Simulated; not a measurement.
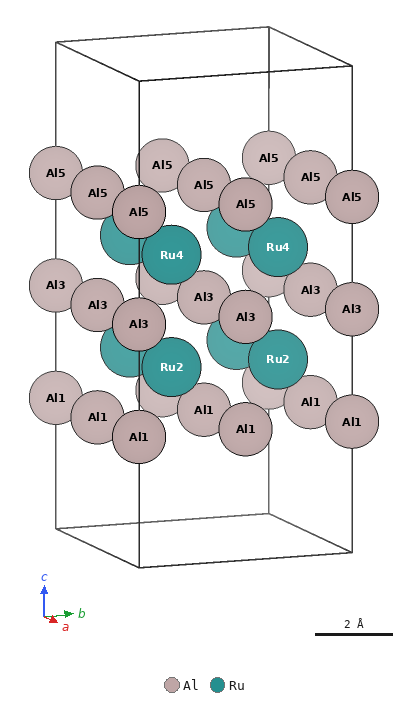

Figure 1. The structure (spheres-only view of the 2 × 2 repeat of the cell, with the vacuum cut short, seen slightly off an axis; atoms are numbered from 1 in the order of the input). An atom can appear more than once, as a periodic image.

# Single-point calculation of Al₃Ru₂

The run: single-point calculation of Al₃Ru₂ (slab, 5 atoms in the cell). Method and program: DFT PBE, scalar-relativistic, plane waves, PAW, no spin polarisation.

The structure derives from an entry of the Crystallography Open Database. It belongs to a series of runs on one base structure; here: repeats removed: 1. Figures and captions count atoms from 1; the log counts them from 0 in places.

### Log
```
Engine: dft, x86_64-unknown-linux-gnu
Pseudopotentials: kind: paw
Pseudopotential: Al, paw, valence charge 3, recommended cutoff 420 eV (normal), Al.paw
Pseudopotential: Ru, paw, valence charge 16, recommended cutoff 420 eV (normal), Ru.paw
Functional definition: PBE
  parameter kappa = 0.804
  parameter beta = 0.06672455060314922
  exchange = pbe_x(kappa = kappa, mu = beta*pi^2/3)
  correlation = pbe_c(beta = beta)
Crystal: 5 atoms, lattice volume = 189.589 Å³
Basis set: ecut = 420 eV, 3655 PW (Γ), exchange–correlation on 48×48×288 points (8 copies of the dense FFT grid, shifted against one another)
Bands: 26, of which v1, the nominal top of the filled ones, is band 21 counted from 1 (20 counted from 0)
Symmetry: 8 space group operations
k-points: 28 of 144
Non-local potential: Al, projectors of the file, l = 0: 2, l = 1: 2, l = 2: 1
Non-local potential: Ru, projectors of the file, l = 0: 3, l = 1: 2, l = 2: 2, l = 3: 1
PAW form: soft (Blöchl's): semilocal exchange-correlation on the pseudo side does not see the compensation charge
PAW one-centre angular grid: Al, 110 points (default); XC on 64 Gauss nodes
PAW one-centre angular grid: Ru, 590 points (default); XC on 64 Gauss nodes
Initial density: superposition of atomic densities (neutral atoms: chi_scale 0, normalization atom), corrected by the library's trained network
Initial wavefunctions: pseudopotential atomic-orbital guess
Functional: x = pbe(κ = 0.804, μ = 0.2195149727645171), c = pbe(β = 0.06672455060314922)
SCF iter   1: F=—  HF=-13371.301595 eV  |F-HF|=—  |Δ(HF+E_count)|=         —  Δρ=5.33e-3  dr2=1.75e-1  ethr=1.77e-3  p=0.000 e·Å  D=6.18e-14 V/Å  ΔV_dip=-0.00 eV  dr2_dipole=1.47e-9  V_vac-E_F(+/−)=3.71/3.71 eV  ⟨swp⟩=8.6  Hψ=4032  notcnv=0
efield: sawtooth ramp at fractional position 0.9800 (placed from the atoms, in the widest stretch of the axis that holds none; the zero of the levels goes with the place), width 0.0400; the density the first Hamiltonian is built on has a dipole p = 0.000 e·Å; the dipole correction subtracts the counter field D = 6.18e-14 V/Å, which shifts the + side's vacuum level by -0.00 eV against the − side's; the planar-averaged density in the ramp window peaks in size at 6.5e-5 e/Å³
preconditioner: auto → LDOS  [metal: Δε(μ)=0.034 eV  Ē_g=5.256 eV  σ=0.100 eV  W_gap=0.19  n_scr=26 (ndim 8)  ℏωp=13.5 eV  f_vac=0.524  D(μ)=1.55/eV (n_scr^D=8)  β→1.0]
SCF iter   2: F=—  HF=-13371.303650 eV  |F-HF|=—  |Δ(HF+E_count)|=   2.06e-3  Δρ=5.92e-3  dr2=1.97e-1  ethr=4.27e-4  p=-0.000 e·Å  D=-3.28e-4 V/Å  ΔV_dip=0.01 eV  dr2_dipole=9.31e-6  V_vac-E_F(+/−)=3.07/3.06 eV  ⟨swp⟩=2.3  Hψ=1344  notcnv=0  defer=18
SCF iter   3: F=—  HF=-13371.286092 eV  |F-HF|=—  |Δ(HF+E_count)|=   1.76e-2  Δρ=8.81e-4  dr2=4.29e-3  ethr=4.27e-4  p=-0.000 e·Å  D=-6.19e-5 V/Å  ΔV_dip=0.00 eV  dr2_dipole=2.59e-8  V_vac-E_F(+/−)=3.30/3.30 eV  ⟨swp⟩=2.1  Hψ=1034  notcnv=0  defer=18
SCF iter   4: F=—  HF=-13371.285953 eV  |F-HF|=—  |Δ(HF+E_count)|=   1.38e-4  Δρ=1.72e-4  dr2=1.23e-4  ethr=1.05e-5  p=-0.000 e·Å  D=-2.27e-5 V/Å  ΔV_dip=0.00 eV  dr2_dipole=4.88e-9  V_vac-E_F(+/−)=3.20/3.20 eV  ⟨swp⟩=2.0  Hψ=984  notcnv=0  defer=18
SCF iter   5: F=—  HF=-13371.285960 eV  |F-HF|=—  |Δ(HF+E_count)|=   6.90e-6  Δρ=8.28e-5  dr2=1.63e-5  ethr=2.99e-7  p=-0.000 e·Å  D=-1.02e-5 V/Å  ΔV_dip=0.00 eV  dr2_dipole=6.49e-11  V_vac-E_F(+/−)=3.17/3.17 eV  ⟨swp⟩=2.3  Hψ=1196  notcnv=0  defer=18
SCF iter   6: F=—  HF=-13371.286021 eV  |F-HF|=—  |Δ(HF+E_count)|=   6.05e-5  Δρ=3.12e-5  dr2=6.17e-6  ethr=3.97e-8  p=-0.000 e·Å  D=-3.35e-6 V/Å  ΔV_dip=0.00 eV  dr2_dipole=2.41e-9  V_vac-E_F(+/−)=3.16/3.16 eV  ⟨swp⟩=2.9  Hψ=1381  notcnv=0  defer=15
SCF iter   7: F=—  HF=-13371.286020 eV  |F-HF|=—  |Δ(HF+E_count)|=   4.09e-7  Δρ=7.74e-6  dr2=3.39e-7  ethr=1.51e-8  p=-0.000 e·Å  D=-1.11e-6 V/Å  ΔV_dip=0.00 eV  dr2_dipole=3.53e-13  V_vac-E_F(+/−)=3.16/3.16 eV  ⟨swp⟩=2.0  Hψ=1022  notcnv=0  defer=15
SCF iter   8: F=-13371.286020 eV  HF=-13371.286020 eV  |F-HF|=1.41e-8  |Δ(HF+E_count)|=   2.06e-8  Δρ=2.36e-6  dr2=1.32e-8  ethr=2.44e-10  p=-0.000 e·Å  D=-5.65e-7 V/Å  ΔV_dip=0.00 eV  dr2_dipole=3.10e-13  V_vac-E_F(+/−)=3.16/3.16 eV  ⟨swp⟩=16.9  Hψ=6304  notcnv=0
SCF 1 converged in 8 iterations: F = -13371.286020 eV  dr2 = 1.32e-8
  greatest PAW one-centre occupation: 0.999 electrons in one spin orbital (limit 2), on the Ru atom at site 1 (counted from 0), in its partial waves of l = 0
WARN: The output density's exchange-correlation potential varies sharply where the density is thin. Do not read a vacuum level from v_tot or v_xc, or from such a field of the output density. On a cell that repeats whose density bears no net charge and no dipole along the vacuum's axis use v_es (v_loc + v_h of the components); under efield.dipole_correction with no amplitude use v_es + v_field, which holds any external_charges[].barrier, or the levels of the report's work_function block, which leave it out; under a non-zero efield.amplitude the vacuum is tilted and has no level; on a cell that repeats and bears such a dipole with no correction it is tilted too, and efield.dipole_correction with no amplitude gives each side of its ramp a level where efield: is served; in a cell that repeats whose density bears a net charge (total_charge, or a fill off its count) it is curved and has none; of a slab under crystal.periodic whose density bears no net charge use v_es, which has a level on each side, short of where the two are joined; of another it falls or rises all the way out and has none; of a slab beside external_charges read slab_vacuum_level instead, which it has where they leave it neutral. The grid or the basis barely resolves most such structure, and the values can differ between equally converged runs; as a rule a tighter scf.convergence.dr2_threshold does not remove it. Where the density itself ripples (under the LDA too) a higher basis.ecutwfc lessens it. The files hold the spikes' plane waves up to the density's cutoff. Files: v_tot_of_output_density and the like, and their columns of v_z.tsv (output.write_potential); v_xc_of_output_density and the like, and their columns of v_comp_z.tsv (output.write_potential_components). Measured: with its Gaussian average of σ = 0.25 Å subtracted twice, the exchange-correlation potential is over 0.1 eV at 970 of the grid points where the equally averaged density (valence and model cores) is under 1e-3 e/Å³, and 3.38 eV at the most among them, at an averaged density of 1.3e-7 e/Å³. The input density's (outcome.potential() and, of a run that writes arrays, v_tot and v_xc) is over 0.1 eV, so measured, at 36 points of its own thin density, 0.189 eV at the most. See output.write_potential in the manual, Limitations
SCF converged after 8 iterations
Free energy (F): -13371.286020 eV
Harris-Foulkes:  -13371.286020 eV  (|F-HF|=1.41e-8)
Internal energy: -13371.276544 eV  (E = F + TS)
E sigma→0 (E₀):  -13371.281282 eV
Entropy (-TS):   -0.009476 eV (-1.895 meV/atom)
Fermi energy:    3.431241 eV
Dipole field:    D = -0.000001 V/Å  (p = -0.000001 e·Å, saw-weighted, corrected)
Work function:   Φ+ = 3.1613 eV   Φ− = 3.1613 eV
Levels:          The Fermi level and band energies are counted from a zero that moves with the ramp; work functions are not
--- Per-component energies (eV) ---
  E_band       = -727.709382
  E_kinetic    = 1103.491581
  E_local      = -32803.988943  (includes V_loc(G=0)·N_el)
  E_nonlocal   = 719.662274
  E_hartree    = 15638.010453
  E_xc         = -500.492053
  E_vxc        = -565.470346  (∫ρ·V_xc dr)
  E_paw        = -8325.548412  (= ΣΔE_a)
  E_vpaw       = -457.408856  (= ΣTr[D̂ρ^β])
  E_aug_tail   = -0.000347  (compensation charges beyond the density's cutoff)
  E_efield     = 0.000000  (sawtooth field / dipole correction)
  E_vefield    = 0.000000  (∫n·V_field dr)
  E_ewald      = 10797.588903
  E_smearing   = -0.009476  (= −TS)
  E_closure    = 0.000000  (closes the sum)
  Σ components = -13371.286020   (vs F -13371.286020, Δ=0.00e0)
--- Forces (eV/Å), atoms counted from 1 ---
  atom   1  Al    -0.00000000     0.00000000     1.47876334
  atom   2  Ru    -0.00000000     0.00000000    -1.56033610
  atom   3  Al     0.00000000     0.00000000    -0.00000143
  atom   4  Ru    -0.00000000     0.00000000     1.56033917
  atom   5  Al    -0.00000000     0.00000000    -1.47876486
  max |Σ_I F_I| component: 1.10e-7 eV/Å
--- Stress (GPa, compression-positive) ---
       -1.350393       0.000000      -0.000000
        0.000000      -1.350393       0.000000
       -0.000000       0.000000      -3.546824
  P = ⅓ Tr σ = -2.0825 GPa (-20.825 kbar)
--- Band table (eV; the first three rows and the last of 28) ---
  k-point 0: bands = ["-68.4828", "-68.4754", "-38.5976", "-38.4978", "-38.4415", "-38.4415", "-38.4330", "-38.4330", "-5.9563", "-4.7863", "-2.9174", "-1.2685", "-0.2577", "-0.0821", "0.3071", "2.0425", "2.0425", "2.8915", "2.8915", "3.3929", "3.4747", "3.5113", "3.6354", "6.2313", "6.3355", "7.2749"]
  k-point 1: bands = ["-68.4818", "-68.4744", "-38.5961", "-38.4965", "-38.4549", "-38.4462", "-38.4403", "-38.4318", "-5.8263", "-4.6669", "-2.8651", "-1.1561", "-0.2018", "-0.0340", "0.3662", "1.8739", "2.0681", "2.6881", "2.9102", "3.3543", "3.4973", "3.5549", "3.5688", "6.3369", "6.4481", "7.4212"]
  k-point 2: bands = ["-68.4791", "-68.4718", "-38.5918", "-38.4932", "-38.4916", "-38.4820", "-38.4372", "-38.4287", "-5.4445", "-4.3185", "-2.7254", "-0.8393", "-0.0621", "0.0848", "0.5204", "1.5613", "2.1391", "2.2633", "2.9460", "2.9708", "3.1678", "3.7006", "3.9244", "6.6127", "6.7629", "7.3583"]
  k-point 27: bands = ["-68.4537", "-68.4465", "-38.6157", "-38.6157", "-38.6050", "-38.6050", "-38.5538", "-38.4602", "-2.4970", "-1.8286", "-0.8606", "-0.8606", "0.4103", "0.4103", "1.0778", "2.2394", "2.2394", "3.1391", "4.5429", "4.7580", "4.7580", "4.8002", "4.8456", "4.9477", "6.9581", "7.6583"]
```

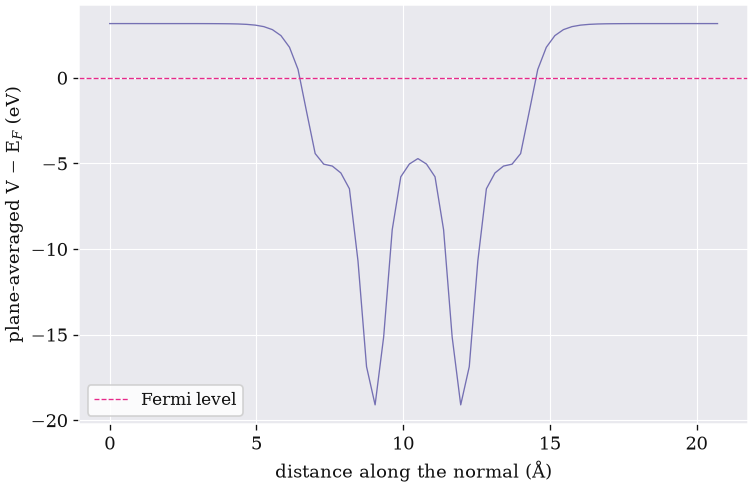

Figure 2. Plane average of the electrostatic potential energy of an electron across the cell, from the Fermi level. The vacuum level lies 3.16 eV above the Fermi level.

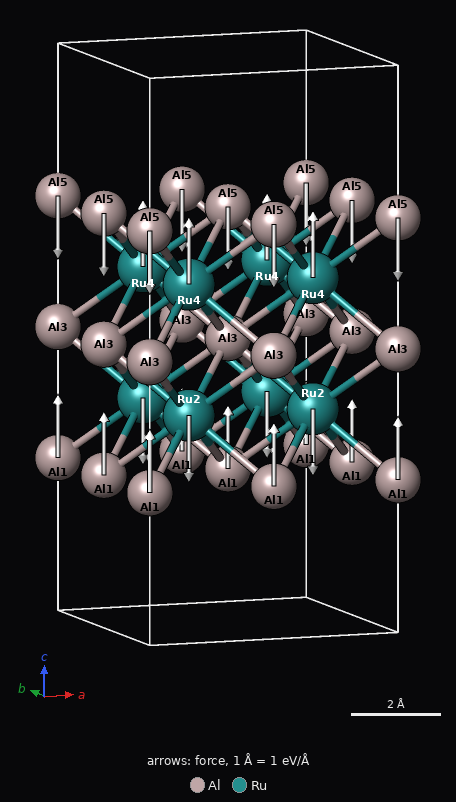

Figure 3. Forces on the atoms as white arrows (ball-and-stick view of the 2 × 2 repeat of the cell, with the vacuum cut short, seen slightly off an axis; atoms are numbered from 1 in the order of the input). The largest act on Ru2, Ru4 (1.56 eV/Å); Al1, Al5 (1.48 eV/Å). The geometry is not a stationary point of this energy.

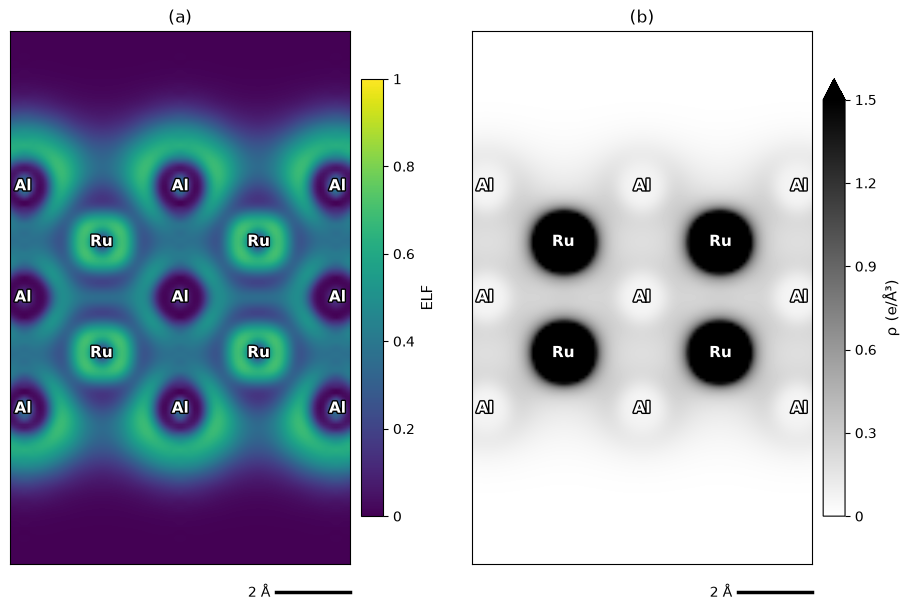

Figure 4. (a) electron localisation function; (b) valence pseudo-density on the (11̄0) plane of the calculation cell, a cut from vacuum to vacuum. The section cuts through Al and Ru sites. Al–Ru (2.60 Å): ρ is about 0.36 e/Å³ halfway; the ELF is about 0.40 at the midpoint; no shared electron pair. The density dies away to nearly zero in the vacuum. The strong features right at Ru lie inside the PAW spheres (semicore, d or f shells) and say nothing about bonding. In a PAW calculation such maps are meaningful between the atoms, not at the nuclei.

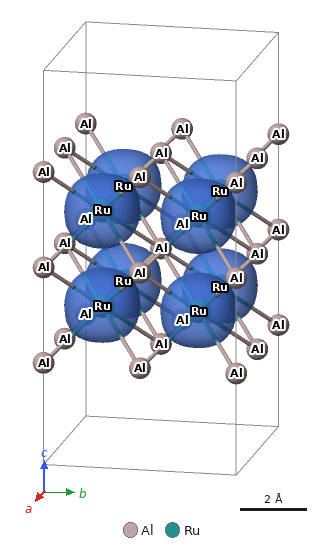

Figure 5. Isosurface of the valence pseudo-density at 0.4 e/Å³ (blue), seen slightly off an axis. Sticks mark near contacts. At this value the density breaks into separate islands; it holds about 70 % of the electrons treated as valence (semicore included). It is pinched off along the Al–Ru (2.60 Å) contacts. On the grid the lowest density along these lines, outside the cores, is 0.27 e/Å³ (Al–Ru, 2.60 Å).

The run was set up as follows.

### The input
```yaml
crystal:
  lattice:
    - [3.0040847245, 0.0, 0.0]
    - [0.0, 3.0040847245, 0.0]
    - [0.0, 0.0, 21.0081694491]
  atoms:
    - { symbol: Al, position: [0.0, 0.0, 0.357003975] }
    - { symbol: Ru, position: [0.5, 0.5, 0.4285019875] }
    - { symbol: Al, position: [0.0, 0.0, 0.5] }
    - { symbol: Ru, position: [0.5, 0.5, 0.5714980125] }
    - { symbol: Al, position: [0.0, 0.0, 0.642996025] }
basis:
  ecutwfc: 420
kpoints:
  mp_grid: { grid: [12, 12, 1] }
hamiltonian:
  xc: pbe
scf:
  occupations: { method: gaussian, width: 0.1 }
output:
  forces: true
  stress: true
  eigenvalues: true
  write_density: true
  write_potential: true
  elf: true
  volumetric_format: npy
efield:
  axis: 3
  dipole_correction: true
  ramp_width: 0.04
```

Run as:
```bash
dft run input.yaml --threads 1 --pin off --max-ram 2560MiB --backend cpu --events-out ev --progress --plain --runs-dir out
```

### Results in brief

```csv
quantity,value
outcome,converged
electrons treated,41
free energy,−13371.2860 eV
"work function, top face",3.16 eV
"work function, bottom face",3.16 eV
Fermi energy,3.431 eV
gap on the k-point mesh,none (metallic)
work function (upper face),3.16 eV
largest force (length of the vector),1.560 eV/Å
hardware,"1 thread of Oxide Virtual Turin-like (Zen 5), 32 GiB of memory available, shared host"
wall time,18 s
peak memory,0.48 GiB
```

The program warns: the exchange-correlation potential is rough where the density is thin.
